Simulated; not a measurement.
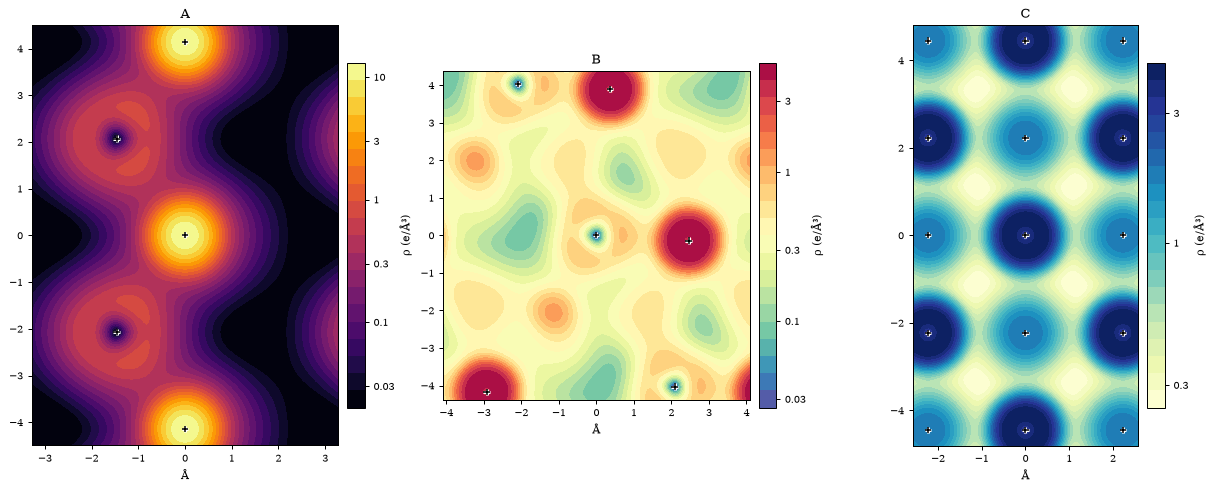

The valence electron density of 3 systems, each on a plane through atoms (crosses mark nuclei in the plane).

Computed with DFT PBE, spin-orbit coupling, plane waves, PAW.

System 1: P₂W, the (110) plane of the conventional cell. Space group C2/m; started from the P2W prototype; computed pressure about 3 GPa in this cell.

System 2: TaC, the (010) plane of the conventional cell. Space group Fm-3m; started from the TaC prototype; computed pressure about 4 GPa in this cell.

```yaml
crystal:
  lattice:
    - [4.45400, 0.00000, 0.00000]
    - [0.00000, 4.45400, 0.00000]
    - [0.00000, 0.00000, 4.45400]
  atoms:
    - { symbol: Ta, position: [0.00000, 0.00000, 0.00000] }
    - { symbol: Ta, position: [0.50000, 0.50000, 0.00000] }
    - { symbol: Ta, position: [0.50000, 0.00000, 0.50000] }
    - { symbol: Ta, position: [0.00000, 0.50000, 0.50000] }
    - { symbol: C, position: [0.50000, 0.00000, 0.00000] }
    - { symbol: C, position: [0.00000, 0.50000, 0.00000] }
    - { symbol: C, position: [0.00000, 0.00000, 0.50000] }
    - { symbol: C, position: [0.50000, 0.50000, 0.50000] }
```

System 3: InP, the (101) plane of the conventional cell. Space group F-43m; started from the InP prototype; computed pressure about 3 GPa in this cell.

```
In P
1.0
     5.86100    0.00000    0.00000
     0.00000    0.00000   -5.86100
     0.00000    5.86100    0.00000
In P
4 4
Direct
  0.50000 0.50000 0.00000
  0.00000 0.50000 0.50000
  0.00000 0.00000 0.00000
  0.50000 0.00000 0.50000
  0.75000 0.75000 0.25000
  0.25000 0.75000 0.75000
  0.25000 0.25000 0.25000
  0.75000 0.25000 0.75000
```

Q: Match each panel to its system.

A: Panel A is system 3, InP: the plane holds In and P. In–P (2.54 Å): the density is about 0.45 e/Å³ at the midpoint. Panel B is system 1, P₂W: the plane holds P and W. P–W (2.46 Å): ρ at the midpoint is about 0.6 e/Å³. Panel C is system 2, TaC: the plane holds Ta and C. Ta–C (2.23 Å): ρ is about 0.57 e/Å³ halfway.

Time and hardware: 3 timed runs behind this (PBE single point with spin-orbit coupling; inputs of 2 to 6 atoms) needed 15 to 52 s of wall time each, on 4 to 8 threads of Intel Xeon Platinum 8259CL (Skylake/Cascade Lake) or Intel Xeon at 2.5 GHz (Skylake/Cascade Lake). Launch command of the longest: `dft run input.yaml --threads 8 --pin off --max-ram 15360MiB --backend cpu --events-out ev --progress --plain --runs-dir out`. The hosts were shared, and the program was a development build.
